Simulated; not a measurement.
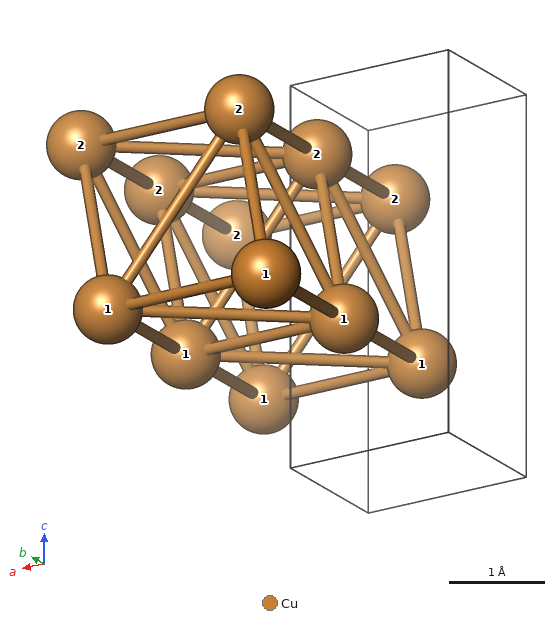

Reference structure: a symmetric starting cell of Cu. The picture is a ball-and-stick view of the cell of the calculation, repeated 2 × 3 × 1 with one cell outlined, seen from a free direction.

All numbers below come from DFT PBE, scalar-relativistic, plane waves, PAW. (plane-wave cutoff 420 eV; k-point mesh 18 × 18 × 10; occupations gaussian; smearing width 0.1 eV; no spin polarisation)

The variant: The cell is strained by +4.3 % along c and +2.8 % across it (volume +10.2 %), the atoms keeping their fractional coordinates. No relaxation follows. The starting cell wasn't computed here and needn't be at equilibrium, so the pressure needn't be due to the change alone.

Input
```yaml
crystal:
  lattice:
    - [2.6048233079, 0.0, 0.0]
    - [-1.3024116539, 2.255843157, 0.0]
    - [0.0, 0.0, 4.2890414216]
  atoms:
    - { symbol: Cu, position: [0.33333333, 0.66666667, 0.25] }
    - { symbol: Cu, position: [0.66666667, 0.33333333, 0.75] }
basis:
  ecutwfc: 420
kpoints:
  mp_grid: { grid: [18, 18, 10] }
hamiltonian:
  xc: pbe
scf:
  occupations: { method: gaussian, width: 0.1 }
output:
  forces: true
  stress: true
  eigenvalues: true
```

Run as
```bash
dft run input.yaml --threads 1 --pin off --max-ram 1331MiB --backend cpu --events-out ev --progress --plain --runs-dir out
```

**What does the calculation give for the changed structure?**

The pressure is −6.2 GPa (not all of it need come from the change, since the unchanged cell can be under pressure at this level too). The principal stresses (compression positive) are −6.9 GPa along c and −5.9 GPa across it. All forces vanish by symmetry. Some distances before and after: Cu–Cu 2.529 → 2.605 to 2.619 Å. The space group stays P6_3/mmc (No. 194).

Drawn alike, the variant:

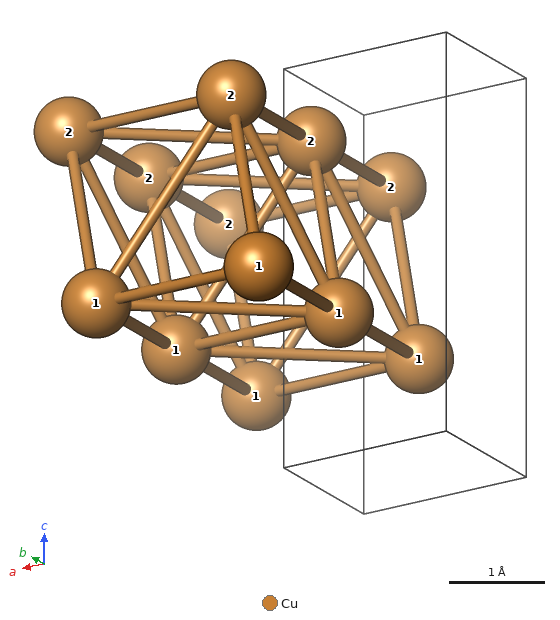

Run time: the PBE single point behind this (2 atoms in its input) needed 33 s of wall time on one thread (processor not recorded). The program was a development build.
